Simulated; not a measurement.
A series of calculations on HfS

Part 1: Relaxation

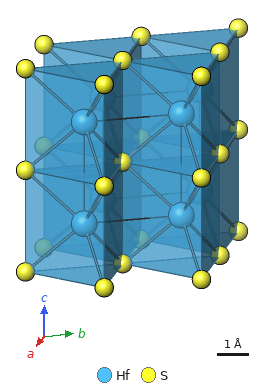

This is the input geometry for a relaxation of a crystal of HfS (set up in P-6m2). Style: polyhedral. Shown: the cell of the calculation, slightly off an axis.

Level of theory: DFT PBEsol, scalar-relativistic, plane waves, PAW.

The input:
```yaml
crystal:
  lattice:
    - [3.3851959966, 0.0, 0.0]
    - [-1.6925979983, 2.9316657298, 0.0]
    - [0.0, 0.0, 3.42923596]
  atoms:
    - { symbol: Hf, position: [0.0, 0.0, 0.0] }
    - { symbol: S, position: [0.66666667, 0.33333333, 0.5] }
basis:
  ecutwfc: 420
kpoints:
  mp_grid: { grid: [12, 12, 12] }
hamiltonian:
  xc: pbesol
scf:
  occupations: { method: gaussian, width: 0.1 }
output:
  forces: true
  stress: true
  eigenvalues: true
relax:
  adjacent_minimum: "off"
  f_tol: 0.005
  max_steps: 80
  cell: { stress_tol: 0.05 }
```

Run as
```bash
dft run input.yaml --threads 1 --pin off --max-ram 2560MiB --backend cpu --events-out ev --progress --plain --runs-dir out
```

### Predict the outcome.

The atoms keep their places relative to the cell (all moves are under 0.005 Å). The drawn cell changes as follows: a = b 3.385 → 3.358 Å (−0.8 %), c 3.429 → 3.407 Å (−0.6 %); the volume changes by −2.2 %. Among the contacts that change: Hf1–Hf1 3.385 → 3.358 Å, Hf1–Hf1 (another image) 3.429 → 3.407 Å, Hf1–S2 2.600 → 2.581 Å. The space group stays P-6m2 (No. 187). Over 3 accepted moves (4 points after the start) the energy falls by 4.2 meV per atom. All forces vanish by symmetry, so only the cell relaxes. Pressure: −3.49 GPa at the start and −0.01 GPa at the end. At 1 point the geometry stayed and the basis and grid were re-selected for the new cell (energy shift of 0.1 meV per atom at most each time).

Part 2: Relaxation

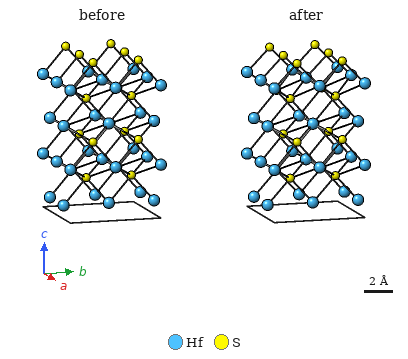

The structure of a slab of composition HfS (cut from the P-6m2 phase) before (left) and after (right) a relaxation, at one scale.

Style: ball-and-stick. Shown: the 2 × 2 repeat of the cell, outlined in the plane, without the vacuum, slightly off an axis.

Case: (1 0 0) slab, atoms relaxed. The slab is the (1 0 0) face of HfS.

All numbers below come from DFT PBEsol, scalar-relativistic, plane waves, PAW.

Input
```yaml
crystal:
  lattice:
    - [3.3584261246, 0.0, 0.0]
    - [0.0, 3.4074946561, 0.0]
    - [0.0, 0.0, 25.6644352489]
  atoms:
    - { symbol: Hf, position: [0.5, 0.0, 0.2922331985] }
    - { symbol: S, position: [0.5, 0.5, 0.3677847627] }
    - { symbol: Hf, position: [0.0, 0.0, 0.4055605448] }
    - { symbol: S, position: [0.0, 0.5, 0.481112109] }
    - { symbol: Hf, position: [0.5, 0.0, 0.518887891] }
    - { symbol: S, position: [0.5, 0.5, 0.5944394552] }
    - { symbol: Hf, position: [0.0, 0.0, 0.6322152373] }
    - { symbol: S, position: [0.0, 0.5, 0.7077668015] }
basis:
  ecutwfc: 420
kpoints:
  mp_grid: { grid: [10, 10, 1] }
hamiltonian:
  xc: pbesol
scf:
  occupations: { method: gaussian, width: 0.1 }
output:
  forces: true
  eigenvalues: true
  write_density: true
  write_potential: true
  elf: true
  volumetric_format: npy
relax:
  adjacent_minimum: "off"
  f_tol: 0.02
  max_steps: 60
efield:
  axis: 3
  dipole_correction: true
  ramp_width: 0.04
```

Run as
```bash
dft run input.yaml --threads 1 --pin off --max-ram 2560MiB --backend cpu --events-out ev --progress --plain --runs-dir out
```

Summarise the run.

The energy falls by 0.267 eV per cell of the calculation in 5 geometry steps. The largest force component goes from 2.4 to 0.0018 eV/Å. The largest move relative to the layer's centre is that of Hf7, 0.14 Å along the normal (+c). By element the largest moves are Hf 0.14 Å, S 0.07 Å. The cell stays as it was. Near-neighbour distances that change, for instance: Hf7–S8 2.581 → 2.427 Å, Hf5–Hf7 3.358 → 3.505 Å, S6–Hf7 2.581 → 2.650 Å, Hf1–S2 2.581 → 2.524 Å. Bond angles that change, for instance: S6–Hf7–S6 135.9° → 129.1°, Hf7–S6–Hf7 135.9° → 129.1°, S8–Hf7–S8 82.6° → 89.2°. The run took 9.5 min on 1 thread of AMD EPYC 7R43 64-Core Processor (Zen 3), on a shared host, peak memory 0.91 GiB.

Part 3: A change

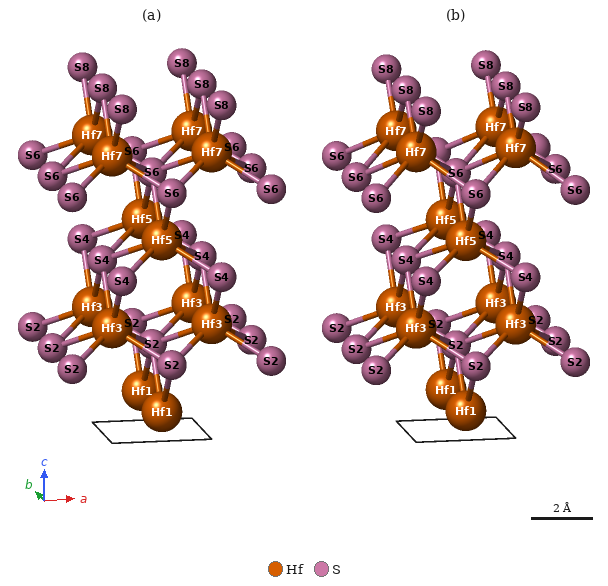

Left: a (1 0 0) slab of HfS as cut from the relaxed bulk. Right: the same structure after one change, at the same scale. A ball-and-stick model of the cell of the calculation, outlined in the plane, without the vacuum, seen slightly off an axis.

The calculation used DFT PBEsol, scalar-relativistic, plane waves, PAW. Settings: plane-wave cutoff 420 eV; occupations gaussian; smearing width 0.1 eV; no spin polarisation. The k-mesh is chosen for each cell (10×10×12, 10×10×1).

The atoms of the slab are relaxed at the bulk's in-plane cell.

> What does the change do?

The surface energy (mean of the two faces) falls from 3.36 to 3.17 J/m². The top spacing, between the S and Hf planes, goes from 1.94 to 1.73 Å (−10.9 %), the bottom one (Hf to S) from 1.94 to 1.86 Å (−3.9 %). The cell doesn't change. The atom that moves furthest relative to the layer's centre is Hf7 (0.14 Å along the normal (+c)). By element the largest moves are Hf 0.14 Å, S 0.07 Å. Among the bonded contacts that change: Hf–S 2.581 → 2.427 to 2.650 Å.
